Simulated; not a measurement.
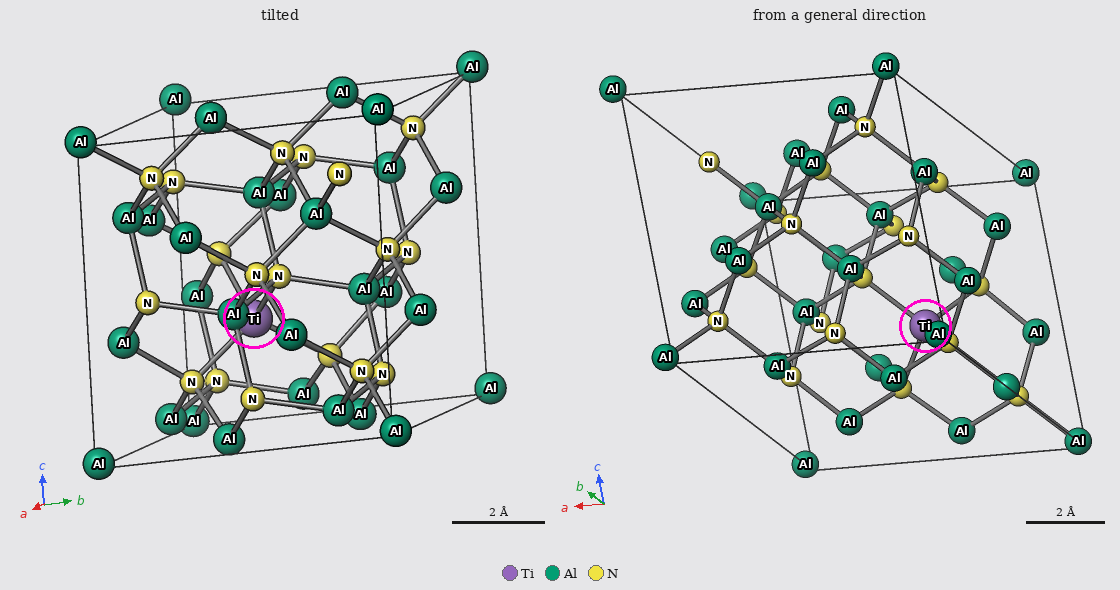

The crystal in a ball-and-stick representation, seen slightly off an axis and from a general direction. The edges of the supercell are marked. The host is AlN, in a cell of 36 sites, and the cell is neutral. A ring marks the defect's site.

### Where does the cell differ from the host, and how?

Titanium on an aluminium site (a substitutional impurity). It is bonded to four N in a tetrahedral arrangement at about 2.0 Å. Not all metal-metal contacts are counted.

The calculation used DFT PBE, scalar-relativistic, plane waves, PAW, with an energy cutoff of 420 eV, 2×2×2 k-mesh, Gaussian smearing of 0.02 eV, collinear spins.

### Is the defect magnetic?

Yes, 1.0 μB in the cell.

The atoms were relaxed in the host's cell with the program, DFT PBE, scalar-relativistic, plane waves, PAW.

Timing: the PBE relaxation behind this (36 atoms in its input) needed 17 s of wall time on 8 threads of Intel Xeon Platinum 8488C (Sapphire Rapids), with a peak memory of 1.2 GiB. The machine was shared, so the time is rough. The program was a development build.
